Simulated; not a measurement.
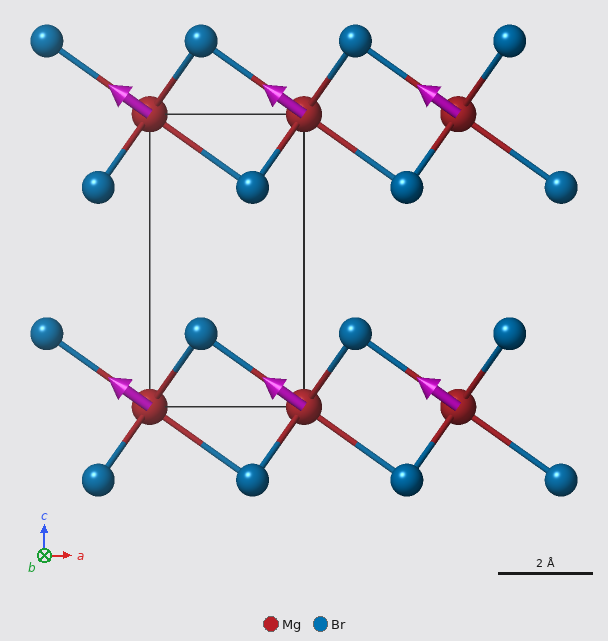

Energy scan for crystalline MgBr2 (P-3m1), in which the whole Mg sublattice is shifted rigidly, towards the nearest copy of atom 2 (Br) at 2.700 Å, all else fixed. The picture shows the reference cell. The purple arrows give the direction of positive displacement. A ball-and-stick model of the cell of the calculation, repeated 2 × 2 × 1 with one cell outlined, seen along the b axis.

Theory: DFT PBEsol, scalar-relativistic, plane waves, PAW. Settings: plane-wave cutoff 420 eV; k-point mesh 9 × 9 × 4; occupations gaussian; smearing width 0.05 eV; no spin polarisation. Energies (free energies at the smearing named) are counted from the cell as listed in its source, which wasn't relaxed.

```
Mg Br
1.0
     3.81000    0.00000    0.00000
    -1.90500    3.29956    0.00000
     0.00000    0.00000    6.26000
Mg Br
1 2
Direct
  0.00000 0.00000 0.00000
  0.33333 0.66667 0.25000
  0.66667 0.33333 0.75000
```

### Predict the energy profile (the displacement: −0.200, −0.150, −0.100, −0.050, 0.000, 0.025, 0.050, 0.075, 0.100, 0.125, 0.150, 0.175, 0.200 Å).

```tsv
displacement (Å)	E − E(ref) (meV/cell)
−0.200	85.9
−0.150	47.0
−0.100	20.5
−0.050	5.1
0.000	0.0
0.025	1.3
0.050	5.1
0.075	11.4
0.100	20.5
0.125	32.3
0.150	47.0
0.175	64.8
0.200	85.9
```

Points that are alike by symmetry were computed once.

Of the computed points the lowest is at the displacement 0.00 Å, 0.0 meV/cell. At the ends of the scan the energy is 85.9 meV/cell (−0.20 Å) and 85.9 meV/cell (0.20 Å). A fit over the points gives a curvature at zero of about 4 eV/Å² per cell. The well is symmetric. At the highest point the shortest interatomic distance is 2.50 Å, against 2.70 Å in the reference. The distortion takes the space group from P-3m1 to Cm.

As a plot (hollow markers are points alike by symmetry):

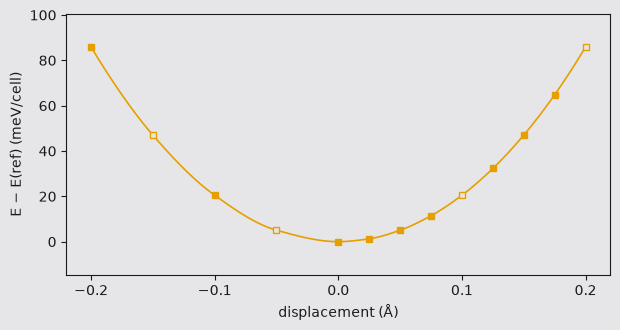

Run times: 9 of the runs behind this (PBEsol single point; inputs of 3 atoms) needed 2.7 to 12 s of wall time each (median 12 s), on one thread of Arm Neoverse V1 (where recorded). Launch command of the longest: `dft run input.yaml --threads 1 --pin off --max-ram 1228MiB --backend cpu --events-out ev --progress --plain --runs-dir out`. Some hosts were shared, and the program was a development build.
